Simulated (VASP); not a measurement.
# GeSi: 7 runs along one coordinate

System: GeSi (2 atoms in the cell).
Method: Kohn-Sham DFT of a periodic cell, PBE, VASP PAW PBE potentials, recommended, no spin polarisation (VASP 6.6.1).

The 7 runs differ only in the geometry, by an even scaling of the cell at fixed fractional positions. The structure derives from a Materials Project entry.

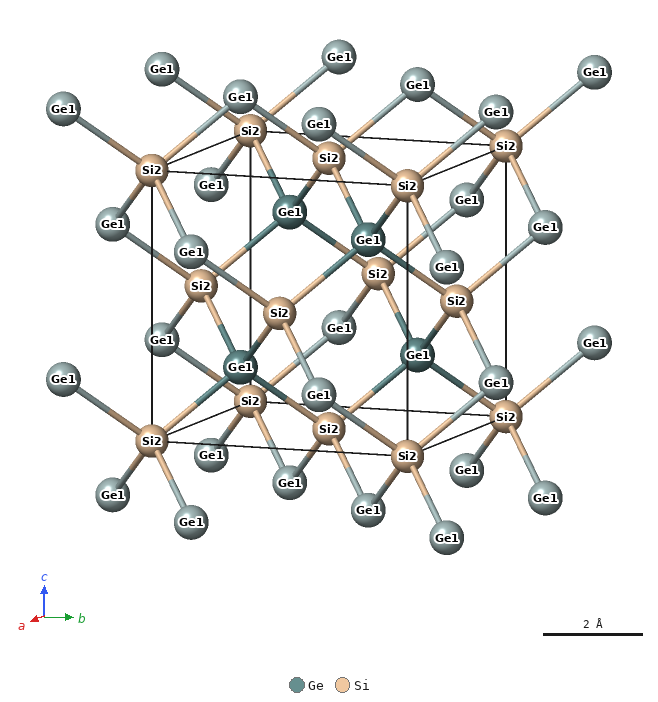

Figure 1. The structure of run 4 (ball-and-stick view of the cell 4 times as large as that of the calculation, set on its symmetry axes, seen slightly off an axis; neighbours outside the cell are drawn fainter; atoms are numbered from 1 in the order of the input).

### INCAR of run 4
```
ALGO     = Normal         # electronic algorithm
EDIFF    = 1E-7           # SCF threshold, eV
ENCUT    = 520            # plane-wave cutoff, eV
GGA      = PE             # functional
ISIF     = 2              # what is computed and relaxed
ISMEAR   = -1             # smearing method
LASPH    = True           # aspherical terms in the spheres
LCHARG   = False          # write CHGCAR
LREAL    = False          # projectors in reciprocal space
LWAVE    = False          # write WAVECAR
NBANDS   = 16             # bands
NELM     = 100            # most SCF steps
PREC     = Accurate       # precision mode
SIGMA    = 0.05           # smearing width, eV
```

### KPOINTS of run 4
```
k-points
0
Gamma
  8 8 8
```

### POSCAR of run 4
```
SiGe
1.0
    0.0000000000      2.7714621600      2.7714621600
    2.7714621600      0.0000000000      2.7714621600
    2.7714621600      2.7714621600      0.0000000000
Ge Si
1 1
Direct
    0.2500000000      0.2500000000      0.2500000000
    0.0000000000      0.0000000000      0.0000000000
```

Command:
```bash
cat potpaw_PBE.64/Ge_d/POTCAR potpaw_PBE.64/Si/POTCAR > POTCAR
mpirun -np 1 vasp_std > vasp.out
```

Run 2 has the same physical settings and fractional positions; its lattice vectors (Å) are:
```
   0.000000    2.734005    2.734005
   2.734005    0.000000    2.734005
   2.734005    2.734005    0.000000
```

### Results, with one run withheld

| run | volume per atom (Å³) | free energy per atom, from the lowest run given (meV) | pressure (GPa) | gap on the mesh (eV) |
| --- | --- | --- | --- | --- |
| 1 | 20.010 | 45.17 | 8.23 | 0.50 |
| 2 | 20.436 | ? | ? | ? |
| 3 | 20.862 | 12.55 | 4.06 | 0.57 |
| 4 | 21.288 | 4.03 | 2.29 | 0.60 |
| 5 | 21.713 | 0.00 | 0.68 | 0.63 |
| 6 | 22.139 | 0.02 | −0.75 | 0.66 |
| 7 | 22.565 | 3.67 | −2.05 | 0.68 |

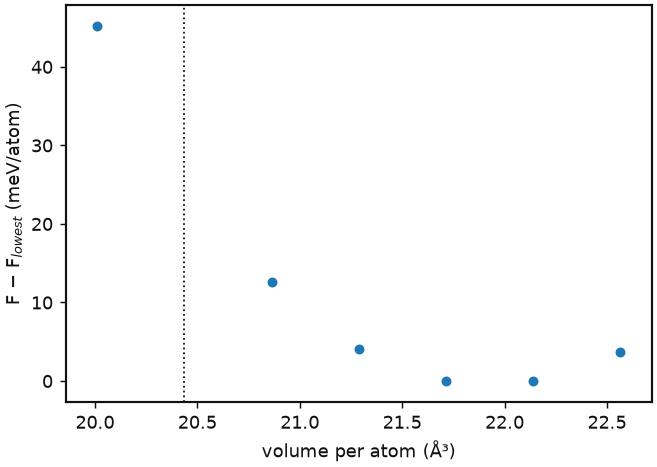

Figure 2. Free energy per atom of the runs given; the dotted line marks run 2.

What should run 2 give?

A cubic polynomial in V^(−2/3) (the Birch–Murnaghan form), fitted to the 6 runs given, misses them by at most 0.01 meV per atom. With x = V^(−2/3) − 0.12973 Å⁻², it reads F = 2.5368 + 2914.6 x + 7.0895e+05 x² + 1.1503e+06 x³ (meV per atom). At run 2 it gives 26.08 meV per atom, and the run itself gives 26.07. The slope of the fit gives a pressure −dF/dV of 6.10 GPa there, and the run prints 6.04 GPa. The two needn't agree exactly: the fit is approximate, and the printed stress carries an error of its own. The fit has its minimum at 21.923 Å³ per atom, where V d²F/dV² gives 74.3 GPa: the bulk modulus at this level, since symmetry fixes the shape and the positions. The gap on the mesh goes, without turning, from 0.50 eV in run 1 to 0.68 eV in run 7; run 2 has 0.54 eV. These are gaps of this functional on this mesh, which can miss the band edges; they aren't the measured gap.

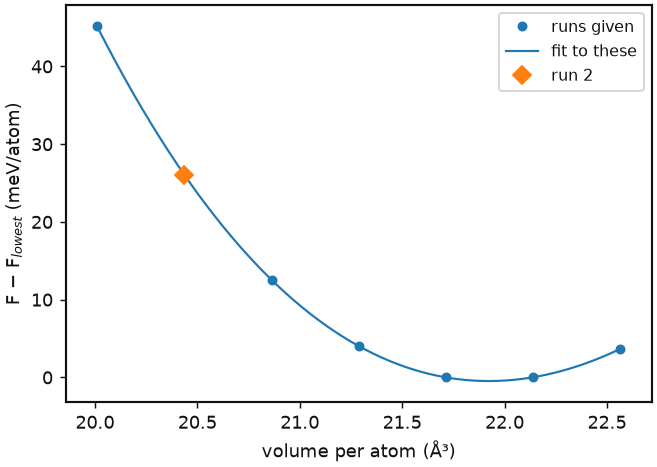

Figure 3. The fit and the withheld run.

### OSZICAR and lines of OUTCAR (run 2)
```
N       E                     dE             d eps       ncg     rms          rms(c)
DAV:   1     0.961580940282E+02    0.96158E+02   -0.89459E+03   960   0.237E+03
DAV:   2     0.188916047382E+01   -0.94269E+02   -0.89676E+02  1024   0.476E+02
DAV:   3    -0.968701225599E+01   -0.11576E+02   -0.11528E+02  1192   0.915E+01
DAV:   4    -0.997416963964E+01   -0.28716E+00   -0.28711E+00  1144   0.149E+01
DAV:   5    -0.997987514505E+01   -0.57055E-02   -0.57054E-02  1152   0.249E+00    0.423E+00
DAV:   6    -0.988006980352E+01    0.99805E-01   -0.39321E-02  1160   0.150E+00    0.255E+00
DAV:   7    -0.983284163038E+01    0.47228E-01   -0.77945E-02  1096   0.191E+00    0.164E-01
DAV:   8    -0.983401034328E+01   -0.11687E-02   -0.48827E-03  1088   0.552E-01    0.788E-02
DAV:   9    -0.983440732359E+01   -0.39698E-03   -0.46028E-04  1120   0.204E-01    0.476E-02
DAV:  10    -0.983442067170E+01   -0.13348E-04   -0.16910E-05  1176   0.310E-02    0.253E-02
DAV:  11    -0.983442520621E+01   -0.45345E-05   -0.12404E-05  1096   0.552E-02    0.305E-03
DAV:  12    -0.983442525177E+01   -0.45551E-07   -0.77689E-07  1248   0.161E-02
   1 F= -.98344253E+01 E0= -.98343955E+01  d E =-.594326E-04
[... from OUTCAR:]
  free energy    TOTEN  =        -9.83442525 eV
  energy without entropy =       -9.83436582  energy(sigma->0) =       -9.83439554
 E-fermi :   6.0584     XC(G=0):  -9.8748     alpha+bet :-11.6373
  free  energy   TOTEN  =        -9.8344252518 eV
  energy  without entropy=       -9.8343658192  energy(sigma->0) =       -9.83439554
```

Wall times with 2 atoms in the input: PBE single point, 11 s; PBE equation of state (6 runs), 11 to 14 s each. They ran on one MPI rank of AMD EPYC 9R45 (Zen 5). Each time covers all that its run computed. The hosts were shared with other jobs, which can slow a run.
